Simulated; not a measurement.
## Run report: SrTiO3, band-structure calculation

System: SrTiO3 (P4/mmm, 5 atoms in the cell).
Method: DFT, PBE, all-electron LAPW, scalar-relativistic, no spin polarisation.

The structure derives from an entry of the Crystallography Open Database. It belongs to a series of runs on one base structure; here: equal xx and yy strain of +2 %. Figures and captions count atoms from 1; the log counts them from 0 in places.

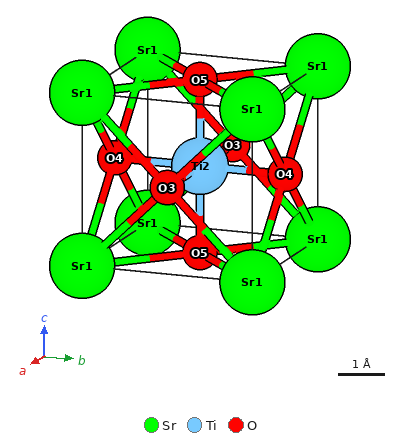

Fig. 1: The input geometry (ball-and-stick view of the cell of the calculation, seen slightly off an axis; atoms are numbered from 1 in the order of the input).

**Results in brief**

| quantity | value |
| --- | --- |
| outcome | converged |
| space group (tolerance 0.01 Å) | P4/mmm (123) |
| electrons in bands (core shells apart) | 72 |
| free energy | −115905.8473 eV |
| Fermi energy | 11.294 eV |
| gap on the k-point mesh | 1.84 eV |
| pressure | −2.46 GPa |
| largest force (length of the vector) | under 0.001 eV/Å |
| hardware | 2 threads of Intel Xeon (Sapphire Rapids), 64 GiB of memory available, shared host |
| wall time | 24 s (CPU time 47 s) |
| peak memory | 0.66 GiB |

**Input**
```yaml
crystal:
  lattice:
    - [3.9831, 0.0, 0.0]
    - [0.0, 3.9831, 0.0]
    - [0.0, 0.0, 3.905]
  atoms:
    - { symbol: Sr, position: [0.0, 0.0, 0.0] }
    - { symbol: Ti, position: [0.5, 0.5, 0.5] }
    - { symbol: O, position: [0.0, 0.5, 0.5] }
    - { symbol: O, position: [0.5, 0.0, 0.5] }
    - { symbol: O, position: [0.5, 0.5, 0.0] }
kpoints:
  mp_grid: { grid: [7, 7, 7] }
  band_path:
    path:
      - [0.0, 0.0, 0.0]
      - [0.0, 0.5, 0.0]
      - [0.5, 0.5, 0.0]
      - [0.0, 0.0, 0.0]
      - [0.0, 0.0, 0.5]
      - [0.0, 0.5, 0.5]
      - [0.5, 0.5, 0.5]
      - [0.0, 0.0, 0.5]
      - [0.0, 0.5, 0.0]
    npoints: 5
scf:
  occupations: { method: fermi_dirac, width: 0.05 }
hamiltonian:
  xc: pbe
  pseudopotentials: { kind: all_electron, lapw: { basis_error: 0.001 } }
output:
  forces: true
  stress: true
  eigenvalues: true
```

Command:
```bash
dft run input.yaml --threads 2 --pin off --max-ram 6144MiB --backend cpu --events-out ev --progress --plain --runs-dir out
```

**Log**
```
LAPW: plane waves up to 10.325 Å⁻¹, error target 1.0e-3 eV per atom; small_component_spin mean_spin; O in spheres of 0.911 Å, 8 of its electrons in bands, Dirac shells []; Ti in spheres of 1.042 Å, 20 of its electrons in bands, Dirac shells []; Sr in spheres of 1.042 Å, 28 of its electrons in bands, Dirac shells [] (how accurate: hamiltonian.pseudopotentials.lapw.basis_error, Limitations)
Engine: dft, x86_64-unknown-linux-gnu
Pseudopotentials: kind: all_electron
Pseudopotential: Sr, LAPW, valence charge 28, lapw/all_electron/scalar/gaussian/Sr, Koelling and Harmon's equation, gaussian nucleus
Pseudopotential: Ti, LAPW, valence charge 20, lapw/all_electron/scalar/gaussian/Ti, Koelling and Harmon's equation, gaussian nucleus
Pseudopotential: O, LAPW, valence charge 8, lapw/all_electron/scalar/gaussian/O, Koelling and Harmon's equation, gaussian nucleus
Functional definition: PBE
  parameter kappa = 0.804
  parameter beta = 0.06672455060314922
  exchange = pbe_x(kappa = kappa, mu = beta*pi^2/3)
  correlation = pbe_c(beta = beta)
Crystal: 5 atoms, lattice volume = 61.953 Å³
Basis set: ecut = 406.15695154000235 eV, 1173 PW (Γ), exchange–correlation at level 2
Bands: 44, of which v1, the nominal top of the filled ones, is band 36 counted from 1 (35 counted from 0)
Symmetry: 16 space group operations
Space group: P4/mmm (ITA 123), of the structure as read, at distance tolerance 4.0e-5 Å
k-points: 40 of 343
Non-local potential: Sr, projectors of the file, none
Non-local potential: Ti, projectors of the file, none
Non-local potential: O, projectors of the file, none
Initial density: superposition of atomic densities (chi_scale 0.1, normalization cell, long waves kept (reshape's long-wave potential 0.00 eV rms))
Initial wavefunctions: plane waves of lowest kinetic energy (no species holds an atomic orbital)
Functional: x = pbe(κ = 0.804, μ = 0.2195149727645171), c = pbe(β = 0.06672455060314922)
iter 1 solved again at ethr=1.88e-2 eV; its pass at ethr=1.00e-1 eV (dr2=1.35e1 eV) is discarded
SCF iter   1: F=—  HF=-115912.102711 eV  |F-HF|=—  |Δ(HF+E_count)|=         —  Δρ=1.38e-1  dr2=1.35e1  ethr=1.88e-2  ⟨swp⟩=2.0  Hψ=10994  notcnv=0
preconditioner: auto → Resta (q_TF=auto, 2.797 Å⁻¹)  ε∞=3.1  [insulator: Δε(μ)=6.007 eV  Ē_g=20.050 eV  σ=0.050 eV  W_gap=1.00  n_scr=26 (ndim 8)  ℏωp=29.1 eV  f_vac=0.000  D(μ)=0.00/eV (n_scr^D=0)  ε∞_Penn≈3.1]
SCF iter   2: F=—  HF=-115908.227189 eV  |F-HF|=—  |Δ(HF+E_count)|=    3.88e0  Δρ=9.40e-2  dr2=7.93e0  ethr=1.88e-2  ⟨swp⟩=3.0  Hψ=5547  notcnv=0
preconditioner: auto → Kerker (q_TF=auto, 2.797 Å⁻¹)  [metal: Δε(μ)=0.052 eV  Ē_g=12.117 eV  σ=0.050 eV  W_gap=0.25  n_scr=26 (ndim 8)  ℏωp=25.8 eV  f_vac=0.000  D(μ)=1.69/eV (n_scr^D=6)]
SCF iter   3: F=—  HF=-115906.377358 eV  |F-HF|=—  |Δ(HF+E_count)|=    1.85e0  Δρ=5.26e-2  dr2=2.12e0  ethr=1.10e-2  ⟨swp⟩=3.0  Hψ=5130  notcnv=0
SCF iter   4: F=—  HF=-115905.913076 eV  |F-HF|=—  |Δ(HF+E_count)|=   4.64e-1  Δρ=2.42e-2  dr2=4.93e-1  ethr=2.94e-3  ⟨swp⟩=2.0  Hψ=5276  notcnv=0
SCF iter   5: F=—  HF=-115905.956340 eV  |F-HF|=—  |Δ(HF+E_count)|=         —  Δρ=1.88e-2  dr2=3.44e-1  ethr=6.84e-4  ⟨swp⟩=3.0  Hψ=5663  notcnv=0
the basis was enlarged: its passes take 2.0 MiB over the memory plan, 2 of 2 planned eigensolver slots
SCF iter   6: F=—  HF=-115905.862353 eV  |F-HF|=—  |Δ(HF+E_count)|=   9.40e-2  Δρ=7.36e-3  dr2=5.65e-2  ethr=4.78e-4  ⟨swp⟩=2.0  Hψ=5189  notcnv=0
SCF iter   7: F=—  HF=-115905.849460 eV  |F-HF|=—  |Δ(HF+E_count)|=   1.29e-2  Δρ=2.39e-3  dr2=7.28e-3  ethr=7.84e-5  ⟨swp⟩=2.0  Hψ=5456  notcnv=0
SCF iter   8: F=—  HF=-115905.847673 eV  |F-HF|=—  |Δ(HF+E_count)|=   1.79e-3  Δρ=1.03e-3  dr2=1.59e-3  ethr=1.01e-5  ⟨swp⟩=2.1  Hψ=5218  notcnv=0
SCF iter   9: F=—  HF=-115905.847385 eV  |F-HF|=—  |Δ(HF+E_count)|=   2.88e-4  Δρ=7.00e-4  dr2=5.23e-4  ethr=2.20e-6  ⟨swp⟩=2.2  Hψ=5260  notcnv=0
iter 10 solved again at ethr=9.91e-9 eV; its pass at ethr=7.26e-7 eV (dr2=7.13e-6 eV) is discarded
SCF iter  10: F=—  HF=-115905.847275 eV  |F-HF|=—  |Δ(HF+E_count)|=   1.09e-4  Δρ=9.48e-5  dr2=7.11e-6  ethr=9.91e-9  ⟨swp⟩=2.0  Hψ=8762  notcnv=0
SCF iter  11: F=—  HF=-115905.847268 eV  |F-HF|=—  |Δ(HF+E_count)|=   7.53e-6  Δρ=2.83e-5  dr2=6.11e-7  ethr=9.88e-9  ⟨swp⟩=2.9  Hψ=5299  notcnv=0
SCF iter  12: F=-115905.847268 eV  HF=-115905.847268 eV  |F-HF|=5.63e-8  |Δ(HF+E_count)|=   5.19e-7  Δρ=8.49e-6  dr2=8.38e-8  ethr=8.49e-10  ⟨swp⟩=3.0  Hψ=5489  notcnv=0
SCF 1 converged in 12 iterations: F = -115905.847268 eV  dr2 = 8.38e-8
```

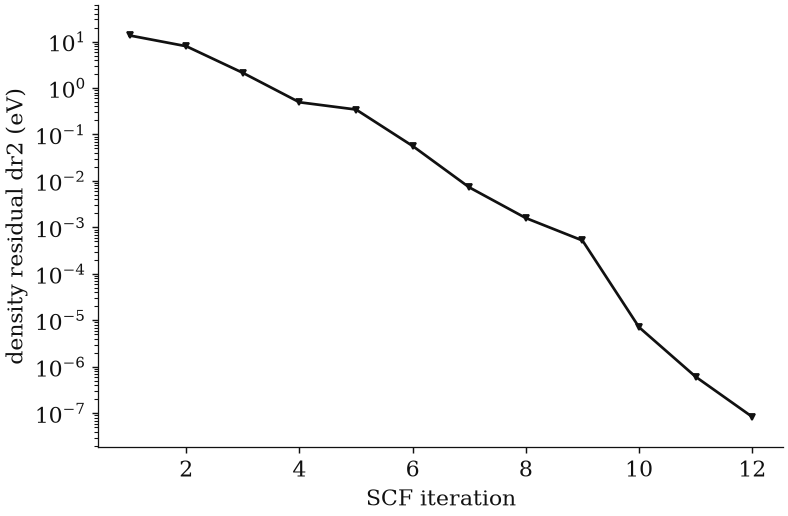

Fig. 2: Convergence of the self-consistent field: density residual dr2 against the SCF iteration. The residual falls at every step.

```
NSCF: frozen V_eff on 41 k-points
SCF converged after 12 iterations
Free energy (F): -115905.847268 eV
Harris-Foulkes:  -115905.847268 eV  (|F-HF|=5.63e-8)
Internal energy: -115905.847268 eV  (E = F + TS)
E sigma→0 (E₀):  -115905.847268 eV
Fermi energy:    11.294032 eV
--- Per-component energies (eV) ---
  E_band       = -9910.888431
  E_kinetic    = 118683.967401
  E_xc         = -4711.489170
  E_electrostatic = -229878.325500  (all electrons and nuclei)
  E_smearing   = -0.000000  (= −TS)
  E_closure    = 0.000000  (closes the sum)
  E_atoms      = -115866.822089  (free atoms, spherical and without spin; not in F)
  Σ components = -115905.847268   (vs F -115905.847268, Δ=0.00e0)
  Basis errors (estimates in eV, not in F): energy 5.7e-4 per atom: plane waves 5.2e-4 (2.9e-4 summed), levels above the bands 6.2e-64, relativity 7.9e-8, radial functions 4.5e-5, core shells 6.0e-13; eigenvalues (radial functions only) 4.0e-6; not estimated: angular momenta, meshes, grids; target (lapw.basis_error) 1.0e-3; muffin-tin radii O 0.911 Å, Ti 1.042 Å, Sr 1.042 Å
--- Forces (eV/Å), atoms counted from 1 ---
  atom   1  Sr    -0.00000000     0.00000000     0.00000000
  atom   2  Ti     0.00000000     0.00000000     0.00000000
  atom   3  O      0.00000000     0.00000000     0.00000000
  atom   4  O      0.00000000     0.00000000     0.00000000
  atom   5  O      0.00000000     0.00000000     0.00000000
  max |Σ_I F_I| component: 2.51e-30 eV/Å
--- Stress (GPa, compression-positive) ---
       -3.822109       0.000000       0.000000
        0.000000      -3.822109       0.000000
        0.000000       0.000000       0.263851
  P = ⅓ Tr σ = -2.4601 GPa (-24.601 kbar)
--- Band table (eV; the first three rows and the last of 40) ---
  k-point 0: bands = ["-520.9476", "-493.6936", "-493.6525", "-493.6525", "-428.1782", "-428.1782", "-428.1693", "-315.0795", "-237.4484", "-237.4484", "-237.4484", "-109.3924", "-109.3922", "-109.3916", "-109.3913", "-109.3913", "-46.1706", "-22.4489", "-22.4172", "-22.4030", "-22.4030", "-6.8911", "-5.9758", "-5.8922", "-4.4389", "-4.4389", "-4.4144", "7.5775", "7.5775", "7.6745", "9.2622", "9.2622", "9.3311", "10.0191", "10.0191", "10.0324", "12.1765", "12.2083", "12.2083", "14.3803", "14.5259", "15.6967", "15.8713", "16.2755"]
  k-point 1: bands = ["-520.9476", "-493.6936", "-493.6525", "-493.6525", "-428.1782", "-428.1782", "-428.1693", "-315.0795", "-237.4484", "-237.4484", "-237.4484", "-109.3924", "-109.3922", "-109.3916", "-109.3913", "-109.3913", "-46.1704", "-22.4796", "-22.4024", "-22.4024", "-22.3955", "-6.8770", "-5.9978", "-5.8848", "-4.4303", "-4.4303", "-4.2898", "7.3863", "7.5702", "7.5702", "8.9955", "8.9955", "9.1583", "9.4649", "9.9008", "9.9008", "12.2061", "12.6492", "12.6492", "14.3822", "15.0745", "16.0324", "16.2218", "16.7726"]
  k-point 2: bands = ["-520.9476", "-493.6936", "-493.6525", "-493.6525", "-428.1782", "-428.1782", "-428.1693", "-315.0795", "-237.4484", "-237.4484", "-237.4484", "-109.3924", "-109.3922", "-109.3916", "-109.3913", "-109.3913", "-46.1698", "-22.5231", "-22.4013", "-22.4013", "-22.3721", "-6.9293", "-5.9041", "-5.8681", "-4.4109", "-4.4109", "-4.0570", "6.7069", "7.5698", "7.5698", "8.4699", "8.4699", "8.5879", "8.8119", "9.7499", "9.7499", "12.2748", "13.4589", "13.4589", "14.3860", "15.9627", "16.8639", "17.0046", "18.0651"]
  k-point 39: bands = ["-520.9476", "-493.6936", "-493.6525", "-493.6525", "-428.1782", "-428.1782", "-428.1693", "-315.0795", "-237.4484", "-237.4484", "-237.4484", "-109.3924", "-109.3921", "-109.3916", "-109.3913", "-109.3913", "-46.1672", "-22.4797", "-22.4508", "-22.4499", "-22.3996", "-5.8244", "-5.6972", "-5.6680", "-4.6184", "-4.5944", "-4.5000", "5.9567", "6.3835", "6.5419", "6.7019", "6.7793", "6.9104", "10.2280", "10.2632", "10.3318", "14.4694", "14.5678", "14.5757", "17.3585", "17.4236", "17.4410", "18.0589", "18.3569"]
```

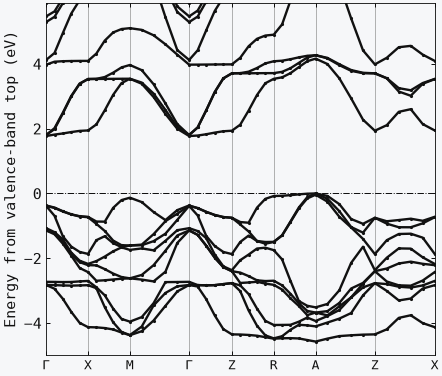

Fig. 3: Band structure along Γ–X–M–Γ–Z–R–A–Z–X, with energies from the valence-band top. There is a gap of 1.77 eV on this path, indirect, from A to Γ.
